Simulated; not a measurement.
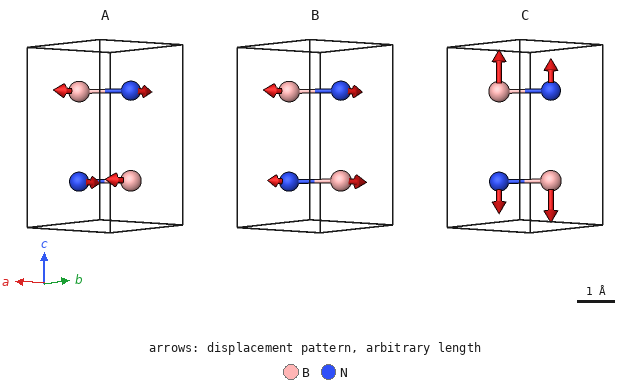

Modes of solid BN relaxed at 35 GPa, space group P6₃/mmc (No. 194), at the zone centre (one member of each degenerate set). Displacements are drawn as red arrows; their common scale and sign are arbitrary. The picture is a ball-and-stick view of the cell of the calculation, seen from a free direction.

Computed with DFT PBE+D3(BJ), scalar-relativistic, plane waves, PAW.

Frequencies are those without the non-analytic (LO–TO) term.

Q: Which are infrared-active and which Raman-active?

A: A is E₁u, infrared-active by symmetry (1457 cm⁻¹). B is E₂g, Raman-active by symmetry (1475 cm⁻¹). C is B₁g, silent by symmetry (neither infrared- nor Raman-active) (386 cm⁻¹). The crystal has a centre of inversion, so no mode is both.

Timing: the PBE+D3(BJ) phonon run behind this took 59 s of wall time on one thread of Intel Xeon Platinum 8488C (Sapphire Rapids), with a peak memory of 0.68 GiB. The host was shared, and the program was a development build.
